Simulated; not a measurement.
**Geometry relaxation, with input and output: CaNi₂As₂ (part 1 of 2)**

- system: CaNi₂As₂ (I4/mmm, 5 atoms in the cell)
- method: DFT, PBE, plane waves, PAW, no spin polarisation

The structure derives from a Materials Project entry. Figures and captions count atoms from 1; the log counts them from 0 in places.

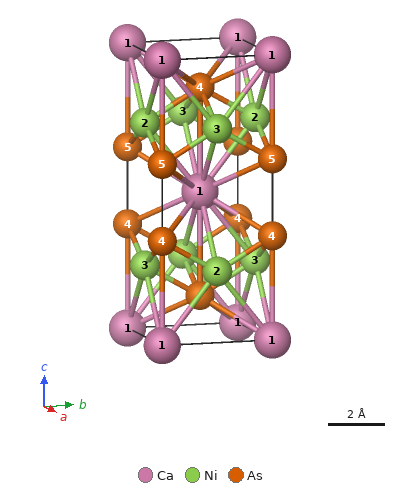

Figure 1. The starting structure (ball-and-stick view of the cell 2 times as large as that of the calculation, set on its symmetry axes, seen slightly off an axis; atoms are numbered from 1 in the order of the input).

Input
```yaml
crystal:
  lattice:
    - [-2.0994039153, 2.0994039153, 5.2507220908]
    - [2.0994039153, -2.0994039153, 5.2507220908]
    - [2.0994039153, 2.0994039153, -5.2507220908]
  atoms:
    - { symbol: Ca, position: [0.0, 0.0, 0.0] }
    - { symbol: Ni, position: [0.75, 0.25, 0.5] }
    - { symbol: Ni, position: [0.25, 0.75, 0.5] }
    - { symbol: As, position: [0.3649477814, 0.3649477814, 0.0] }
    - { symbol: As, position: [0.6350522186, 0.6350522186, 0.0] }
basis:
  ecutwfc: 420
kpoints:
  mp_grid: { grid: [6, 6, 6] }
hamiltonian:
  xc: pbe
scf:
  occupations: { method: fermi_dirac, width: 0.15 }
output:
  forces: true
  stress: true
  eigenvalues: true
relax:
  adjacent_minimum: "off"
  f_tol: 0.01
  max_steps: 30
  cell: { stress_tol: 0.1, fix: [volume] }
```

Launched with:
```bash
dft run input.yaml --threads 1 --pin off --max-ram 2560MiB --backend cpu --events-out ev --progress --plain --runs-dir out
```

Log
```
basis.fft_grid_basis auto: the FFT boxes are laid along the combinations [[1, 0, 1], [0, 1, 1], [0, 0, 1]] of the cell's own vectors, 4.199, 4.199 and 6.032 Å long. The dense box has 30×30×45 points. Along the cell's own vectors, as sized, it would have 45×45×45, 2.25 times as many. Of the 16 symmetry operations that the crystal satisfies within crystal.symmetry.tolerance (time reversal apart; of a slab, those that keep its plane) the dense box along the cell's own vectors carries 16, and the one as laid loses 12 of those. basis.fft_grid_basis: typed keeps the cell's own vectors: state it where this run's energies or levels are differenced outside the engine with another run's, or held beside a run that keeps those vectors.
band count auto-derived: 47 (N_el = 76.0; filled up to band 38; 46 by the electrons, moments and atoms)
Engine: dft, x86_64-unknown-linux-gnu
Pseudopotentials: kind: paw
Pseudopotential: Ca, paw, valence charge 10, recommended cutoff 420 eV (normal), Ca.paw
Pseudopotential: Ni, paw, valence charge 18, recommended cutoff 420 eV (normal), Ni.paw
Pseudopotential: As, paw, valence charge 15, recommended cutoff 420 eV (normal), As.paw
Functional definition: PBE
  parameter kappa = 0.804
  parameter beta = 0.06672455060314922
  exchange = pbe_x(kappa = kappa, mu = beta*pi^2/3)
  correlation = pbe_c(beta = beta)
Crystal: 5 atoms, lattice volume = 92.570 Å³
Basis set: ecut = 420 eV, 1797 PW (Γ), FFT grids on a1+a3, a2+a3, a3, exchange–correlation on 60×60×90 points (8 copies of the dense FFT grid, shifted against one another)
Bands: 47, of which v1, the nominal top of the filled ones, is band 38 counted from 1 (37 counted from 0)
Symmetry: 16 space group operations
Space group: I4/mmm (ITA 139), of the structure as read, at distance tolerance 4.5e-5 Å
k-points: 30 of 216
Non-local potential: Ca, projectors of the file, l = 0: 3, l = 1: 2, l = 2: 2
Non-local potential: Ni, projectors of the file, l = 0: 3, l = 1: 2, l = 2: 3, l = 3: 1
Non-local potential: As, projectors of the file, l = 0: 2, l = 1: 2, l = 2: 3, l = 3: 1
PAW form: soft (Blöchl's): semilocal exchange-correlation on the pseudo side does not see the compensation charge
PAW one-centre angular grid: Ca, 110 points (default); XC on 64 Gauss nodes
PAW one-centre angular grid: Ni, 590 points (default); XC on 64 Gauss nodes
PAW one-centre angular grid: As, 590 points (default); XC on 64 Gauss nodes
Initial density: superposition of atomic densities (neutral atoms: chi_scale 0, normalization atom), corrected by the library's trained network
Initial wavefunctions: pseudopotential atomic-orbital guess
Functional: x = pbe(κ = 0.804, μ = 0.2195149727645171), c = pbe(β = 0.06672455060314922)
SCF iter   1: F=—  HF=-23211.829130 eV  |F-HF|=—  |Δ(HF+E_count)|=         —  Δρ=1.57e-3  dr2=3.11e-3  ethr=1.77e-3  ⟨swp⟩=7.6  Hψ=5777  notcnv=0
preconditioner: auto → Kerker (q_TF=auto, 2.640 Å⁻¹)  [metal: Δε(μ)=0.051 eV  Ē_g=9.679 eV  σ=0.150 eV  W_gap=0.09  n_scr=32 (ndim 8)  ℏωp=23.8 eV  f_vac=0.002  D(μ)=3.37/eV (n_scr^D=32)]
SCF iter   2: F=—  HF=-23211.829623 eV  |F-HF|=—  |Δ(HF+E_count)|=   4.93e-4  Δρ=1.22e-3  dr2=7.48e-4  ethr=4.10e-6  ⟨swp⟩=2.0  Hψ=2765  notcnv=0
SCF iter   3: F=—  HF=-23211.829693 eV  |F-HF|=—  |Δ(HF+E_count)|=   7.03e-5  Δρ=4.06e-4  dr2=1.13e-4  ethr=9.85e-7  ⟨swp⟩=2.0  Hψ=1611  notcnv=0
SCF iter   4: F=—  HF=-23211.829749 eV  |F-HF|=—  |Δ(HF+E_count)|=   5.59e-5  Δρ=1.49e-4  dr2=2.50e-5  ethr=1.49e-7  ⟨swp⟩=2.0  Hψ=1847  notcnv=0
SCF iter   5: F=—  HF=-23211.829744 eV  |F-HF|=—  |Δ(HF+E_count)|=   4.56e-6  Δρ=9.32e-5  dr2=9.22e-6  ethr=3.29e-8  ⟨swp⟩=2.2  Hψ=1705  notcnv=0
SCF iter   6: F=—  HF=-23211.829744 eV  |F-HF|=—  |Δ(HF+E_count)|=   2.43e-7  Δρ=4.68e-5  dr2=2.29e-6  ethr=1.21e-8  ⟨swp⟩=2.3  Hψ=2181  notcnv=0
SCF iter   7: F=—  HF=-23211.829744 eV  |F-HF|=—  |Δ(HF+E_count)|=   2.09e-7  Δρ=1.54e-5  dr2=3.56e-7  ethr=3.01e-9  ⟨swp⟩=2.1  Hψ=2266  notcnv=0
SCF iter   8: F=-23211.829744 eV  HF=-23211.829744 eV  |F-HF|=2.50e-8  |Δ(HF+E_count)|=   4.01e-8  Δρ=4.36e-6  dr2=3.89e-8  ethr=1.32e-10  ⟨swp⟩=4.4  Hψ=4805  notcnv=0
SCF 1 converged in 8 iterations: F = -23211.829744 eV  dr2 = 3.89e-8
  greatest PAW one-centre occupation: 1.001 electrons in one spin orbital (limit 2), on the Ni atom at site 2 (counted from 0), in its partial waves of l = 1
relax step   1: F+E_penalty+E_count = -23211.82974395 eV  Δ(F+E_penalty+E_count) = +0.000e0 eV  max|allowed force component| = 2.286e-1 eV/Å  Δτ_max = 0.0000 Å  P = -6.495 GPa  Ω = 92.570 Å³  fix = [volume]  reactions: volume -6.495 GPa  (8 SCF iters, dr2 threshold 1.00e-7 eV, accepted)
Initial density: handed on by an earlier stage of this run
Initial wavefunctions: those handed on with the density
iter 1 solved again at ethr=6.60e-6 eV; its pass at ethr=3.10e-3 eV (dr2=5.01e-3 eV) is discarded
SCF iter   1: F=—  HF=-23211.837778 eV  |F-HF|=—  |Δ(HF+E_count)|=         —  Δρ=2.49e-3  dr2=5.17e-3  ethr=6.60e-6  ⟨swp⟩=2.0  Hψ=5813  notcnv=0
preconditioner: auto → Kerker (q_TF=auto, 2.640 Å⁻¹)  [metal: Δε(μ)=0.029 eV  Ē_g=9.684 eV  σ=0.150 eV  W_gap=0.05  n_scr=32 (ndim 8)  ℏωp=23.8 eV  f_vac=0.001  D(μ)=3.42/eV (n_scr^D=32)]
SCF iter   2: F=—  HF=-23211.837345 eV  |F-HF|=—  |Δ(HF+E_count)|=   4.33e-4  Δρ=9.40e-4  dr2=9.93e-4  ethr=6.60e-6  ⟨swp⟩=1.0  Hψ=1410  notcnv=0
SCF iter   3: F=—  HF=-23211.837195 eV  |F-HF|=—  |Δ(HF+E_count)|=   1.50e-4  Δρ=3.91e-4  dr2=1.65e-4  ethr=1.31e-6  ⟨swp⟩=1.9  Hψ=1554  notcnv=0
SCF iter   4: F=—  HF=-23211.837174 eV  |F-HF|=—  |Δ(HF+E_count)|=   2.15e-5  Δρ=8.48e-5  dr2=1.01e-5  ethr=2.17e-7  ⟨swp⟩=2.0  Hψ=1684  notcnv=0
SCF iter   5: F=—  HF=-23211.837171 eV  |F-HF|=—  |Δ(HF+E_count)|=   2.54e-6  Δρ=2.19e-5  dr2=7.19e-7  ethr=1.33e-8  ⟨swp⟩=2.0  Hψ=2077  notcnv=0
SCF iter   6: F=-23211.837171 eV  HF=-23211.837171 eV  |F-HF|=2.03e-7  |Δ(HF+E_count)|=   1.48e-8  Δρ=1.26e-5  dr2=2.04e-7  ethr=6.58e-10  ⟨swp⟩=5.4  Hψ=5898  notcnv=0
SCF 2 converged in 6 iterations: F = -23211.837171 eV  dr2 = 2.04e-7
relax step   2: F+E_penalty+E_count = -23211.83717091 eV  Δ(F+E_penalty+E_count) = -7.427e-3 eV  max|allowed force component| = 1.182e-1 eV/Å  Δτ_max = 0.0160 Å  P = -6.072 GPa  Ω = 92.570 Å³  energy of the carried Pulay correction = +5.288e-18 eV  fix = [volume]  reactions: volume -6.072 GPa  (6 SCF iters, dr2 threshold 5.00e-7 eV, accepted)
Basis set: ecut = 420 eV, 1781 PW (Γ), FFT grids on a1+a3, a2+a3, a3, exchange–correlation on 60×60×90 points (8 copies of the dense FFT grid, shifted against one another)
iter 1 solved again at ethr=1.62e-5 eV; its pass at ethr=3.10e-3 eV (dr2=1.23e-2 eV) is discarded
SCF iter   1: F=—  HF=-23211.842600 eV  |F-HF|=—  |Δ(HF+E_count)|=         —  Δρ=3.70e-3  dr2=1.25e-2  ethr=1.62e-5  ⟨swp⟩=2.0  Hψ=6072  notcnv=0
preconditioner: auto → Kerker (q_TF=auto, 2.640 Å⁻¹)  [metal: Δε(μ)=0.024 eV  Ē_g=9.696 eV  σ=0.150 eV  W_gap=0.04  n_scr=32 (ndim 8)  ℏωp=23.8 eV  f_vac=0.002  D(μ)=3.47/eV (n_scr^D=32)]
SCF iter   2: F=—  HF=-23211.841568 eV  |F-HF|=—  |Δ(HF+E_count)|=   1.03e-3  Δρ=1.39e-3  dr2=2.59e-3  ethr=1.62e-5  ⟨swp⟩=1.0  Hψ=1410  notcnv=0
SCF iter   3: F=—  HF=-23211.841184 eV  |F-HF|=—  |Δ(HF+E_count)|=   3.84e-4  Δρ=5.54e-4  dr2=3.98e-4  ethr=3.41e-6  ⟨swp⟩=1.9  Hψ=1512  notcnv=0
SCF iter   4: F=—  HF=-23211.841133 eV  |F-HF|=—  |Δ(HF+E_count)|=   5.14e-5  Δρ=1.43e-4  dr2=2.78e-5  ethr=5.24e-7  ⟨swp⟩=2.0  Hψ=1692  notcnv=0
SCF iter   5: F=—  HF=-23211.841127 eV  |F-HF|=—  |Δ(HF+E_count)|=   6.36e-6  Δρ=3.57e-5  dr2=2.11e-6  ethr=3.66e-8  ⟨swp⟩=2.0  Hψ=2060  notcnv=0
SCF iter   6: F=—  HF=-23211.841127 eV  |F-HF|=—  |Δ(HF+E_count)|=   1.43e-7  Δρ=1.86e-5  dr2=5.03e-7  ethr=6.58e-10  ⟨swp⟩=6.2  Hψ=6011  notcnv=0
SCF iter   7: F=-23211.841127 eV  HF=-23211.841127 eV  |F-HF|=6.86e-8  |Δ(HF+E_count)|=   1.86e-7  Δρ=8.77e-6  dr2=9.11e-8  ethr=6.58e-10  ⟨swp⟩=4.9  Hψ=4977  notcnv=0
SCF 3 converged in 7 iterations: F = -23211.841127 eV  dr2 = 9.11e-8
relax step   3: F+E_penalty+E_count = -23211.84112661 eV  Δ(F+E_penalty+E_count) = -3.956e-3 eV  max|allowed force component| = 1.843e-2 eV/Å  Δτ_max = 0.0195 Å  P = -5.451 GPa  Ω = 92.570 Å³  energy of the carried Pulay correction = -2.644e-18 eV  fix = [volume]  reactions: volume -5.451 GPa  (7 SCF iters, dr2 threshold 5.00e-7 eV, accepted)
iter 1 solved again at ethr=3.20e-7 eV; its pass at ethr=3.10e-3 eV (dr2=2.43e-4 eV) is discarded
SCF iter   1: F=—  HF=-23211.841358 eV  |F-HF|=—  |Δ(HF+E_count)|=         —  Δρ=4.67e-4  dr2=2.45e-4  ethr=3.20e-7  ⟨swp⟩=2.0  Hψ=5644  notcnv=0
preconditioner: auto → Kerker (q_TF=auto, 2.640 Å⁻¹)  [metal: Δε(μ)=0.028 eV  Ē_g=9.704 eV  σ=0.150 eV  W_gap=0.05  n_scr=32 (ndim 8)  ℏωp=23.8 eV  f_vac=0.002  D(μ)=3.45/eV (n_scr^D=32)]
SCF iter   2: F=—  HF=-23211.841345 eV  |F-HF|=—  |Δ(HF+E_count)|=   1.30e-5  Δρ=1.80e-4  dr2=6.02e-5  ethr=3.20e-7  ⟨swp⟩=1.0  Hψ=1410  notcnv=0
SCF iter   3: F=—  HF=-23211.841331 eV  |F-HF|=—  |Δ(HF+E_count)|=   1.35e-5  Δρ=8.91e-5  dr2=1.23e-5  ethr=7.93e-8  ⟨swp⟩=1.2  Hψ=1442  notcnv=0
SCF iter   4: F=—  HF=-23211.841326 eV  |F-HF|=—  |Δ(HF+E_count)|=   5.42e-6  Δρ=3.08e-5  dr2=1.09e-6  ethr=1.61e-8  ⟨swp⟩=2.0  Hψ=1646  notcnv=0
SCF iter   5: F=—  HF=-23211.841326 eV  |F-HF|=—  |Δ(HF+E_count)|=   2.32e-7  Δρ=6.36e-6  dr2=6.87e-8  ethr=1.43e-9  ⟨swp⟩=2.0  Hψ=2488  notcnv=0
SCF iter   6: F=-23211.841326 eV  HF=-23211.841326 eV  |F-HF|=1.54e-8  |Δ(HF+E_count)|=   1.75e-8  Δρ=4.63e-6  dr2=2.74e-8  ethr=5.89e-11  ⟨swp⟩=4.5  Hψ=4850  notcnv=0
SCF 4 converged in 6 iterations: F = -23211.841326 eV  dr2 = 2.74e-8
relax step   4: F+E_penalty+E_count = -23211.84132563 eV  Δ(F+E_penalty+E_count) = -1.990e-4 eV  max|allowed force component| = 1.492e-2 eV/Å  Δτ_max = 0.0006 Å  P = -5.424 GPa  Ω = 92.570 Å³  energy of the carried Pulay correction = -1.058e-17 eV  fix = [volume]  reactions: volume -5.424 GPa  (6 SCF iters, dr2 threshold 4.48e-8 eV, accepted)
Basis set: ecut = 420 eV, 1765 PW (Γ), FFT grids on a1+a3, a2+a3, a3, exchange–correlation on 60×60×90 points (8 copies of the dense FFT grid, shifted against one another)
iter 1 solved again at ethr=6.46e-7 eV; its pass at ethr=3.10e-3 eV (dr2=4.91e-4 eV) is discarded
SCF iter   1: F=—  HF=-23211.841534 eV  |F-HF|=—  |Δ(HF+E_count)|=         —  Δρ=6.77e-4  dr2=4.95e-4  ethr=6.46e-7  ⟨swp⟩=2.0  Hψ=5835  notcnv=0
preconditioner: auto → Kerker (q_TF=auto, 2.640 Å⁻¹)  [metal: Δε(μ)=0.012 eV  Ē_g=9.703 eV  σ=0.150 eV  W_gap=0.02  n_scr=32 (ndim 8)  ℏωp=23.8 eV  f_vac=0.001  D(μ)=3.48/eV (n_scr^D=32)]
SCF iter   2: F=—  HF=-23211.841499 eV  |F-HF|=—  |Δ(HF+E_count)|=   3.48e-5  Δρ=2.73e-4  dr2=1.29e-4  ethr=6.46e-7  ⟨swp⟩=1.0  Hψ=1410  notcnv=0
SCF iter   3: F=—  HF=-23211.841479 eV  |F-HF|=—  |Δ(HF+E_count)|=   2.04e-5  Δρ=1.29e-4  dr2=2.55e-5  ethr=1.70e-7  ⟨swp⟩=1.2  Hψ=1430  notcnv=0
SCF iter   4: F=—  HF=-23211.841465 eV  |F-HF|=—  |Δ(HF+E_count)|=   1.37e-5  Δρ=4.59e-5  dr2=2.26e-6  ethr=3.36e-8  ⟨swp⟩=2.0  Hψ=1643  notcnv=0
SCF iter   5: F=—  HF=-23211.841465 eV  |F-HF|=—  |Δ(HF+E_count)|=   4.66e-7  Δρ=8.95e-6  dr2=1.42e-7  ethr=2.97e-9  ⟨swp⟩=2.0  Hψ=2428  notcnv=0
SCF iter   6: F=—  HF=-23211.841465 eV  |F-HF|=—  |Δ(HF+E_count)|=   9.48e-9  Δρ=3.49e-6  dr2=2.50e-8  ethr=1.87e-10  ⟨swp⟩=2.0  Hψ=2281  notcnv=0
SCF iter   7: F=-23211.841465 eV  HF=-23211.841465 eV  |F-HF|=5.02e-9  |Δ(HF+E_count)|=   6.60e-9  Δρ=1.98e-6  dr2=3.68e-9  ethr=1.83e-11  ⟨swp⟩=4.4  Hψ=4946  notcnv=0
SCF 5 converged in 7 iterations: F = -23211.841465 eV  dr2 = 3.68e-9
relax step   5: F+E_penalty+E_count = -23211.84146528 eV  Δ(F+E_penalty+E_count) = -1.396e-4 eV  max|allowed force component| = 1.293e-4 eV/Å  Δτ_max = 0.0023 Å  P = -5.414 GPa  Ω = 92.570 Å³  fix = [volume]  reactions: volume -5.414 GPa  (7 SCF iters, dr2 threshold 1.39e-8 eV, accepted)
Initial wavefunctions: pseudopotential atomic-orbital guess (no wavefunctions were taken with the density)
iter 1 solved again at ethr=2.29e-6 eV; its pass at ethr=3.10e-3 eV (dr2=1.74e-3 eV) is discarded
SCF iter   1: F=—  HF=-23211.840857 eV  |F-HF|=—  |Δ(HF+E_count)|=         —  Δρ=2.71e-4  dr2=1.48e-6  ethr=2.29e-6  ⟨swp⟩=2.0  Hψ=8486  notcnv=0
eigensolver tolerance schedule: the retry pair's looser diagonalisation over-reported the residual by 1174.19 of it (diagonalisation noise at 6.68 of the residual, at the tolerance the schedule requests for it); recorded, not acted on — ethr = c·dr2/N_el stays at c = 1.0e-1
preconditioner: auto → Kerker (q_TF=auto, 2.640 Å⁻¹)  [metal: Δε(μ)=0.014 eV  Ē_g=9.706 eV  σ=0.150 eV  W_gap=0.02  n_scr=32 (ndim 8)  ℏωp=23.8 eV  f_vac=0.001  D(μ)=3.47/eV (n_scr^D=32)]
SCF iter   2: F=—  HF=-23211.841281 eV  |F-HF|=—  |Δ(HF+E_count)|=   4.24e-4  Δρ=1.38e-4  dr2=4.24e-7  ethr=1.95e-9  ⟨swp⟩=2.0  Hψ=2573  notcnv=0
SCF iter   3: F=—  HF=-23211.841430 eV  |F-HF|=—  |Δ(HF+E_count)|=   1.49e-4  Δρ=1.23e-5  dr2=1.98e-8  ethr=5.57e-10  ⟨swp⟩=2.4  Hψ=1927  notcnv=0
SCF iter   4: F=—  HF=-23211.841430 eV  |F-HF|=—  |Δ(HF+E_count)|=   8.96e-7  Δρ=1.03e-6  dr2=1.51e-9  ethr=2.60e-11  ⟨swp⟩=2.0  Hψ=2467  notcnv=0
SCF iter   5: F=—  HF=-23211.841430 eV  |F-HF|=—  |Δ(HF+E_count)|=  2.47e-10  Δρ=6.15e-7  dr2=5.82e-10  ethr=1.98e-12  ⟨swp⟩=2.9  Hψ=2503  notcnv=0
SCF iter   6: F=-23211.841430 eV  HF=-23211.841430 eV  |F-HF|=4.37e-11  |Δ(HF+E_count)|=   1.14e-9  Δρ=2.44e-7  dr2=1.32e-10  ethr=1.00e-12  ⟨swp⟩=3.0  Hψ=5204  notcnv=0
SCF 6 converged in 6 iterations: F = -23211.841430 eV  dr2 = 1.32e-10
relax step   6: F+E_penalty+E_count = -23211.84143041 eV  Δ(F+E_penalty+E_count) = +3.487e-5 eV  max|allowed force component| = 1.402e-4 eV/Å  Δτ_max = 0.0000 Å  P = -5.413 GPa  Ω = 92.570 Å³  fix = [volume]  reactions: volume -5.413 GPa  stress off target by 6.13e-4 GPa on what of the cell is left free  SCF on the basis re-selected at this cell (its energy is not comparable with the rows above)  (6 SCF iters)
```

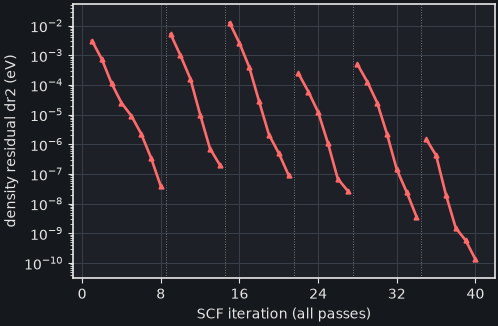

Figure 2. Convergence of the self-consistent field: density residual dr2 against the SCF iteration. The dotted lines part the SCF passes of the relaxation: geometry steps, rejected trials and re-solves on a re-selected basis. The 6 passes take 6 to 8 iterations each, 40 in all.

The PBE fixed-volume relaxation behind this (5 atoms in its input) needed 22 s on one thread of Intel Xeon 6975P-C (Granite Rapids), with a peak memory of 0.51 GiB. The host was shared with other jobs. The program was a development build.
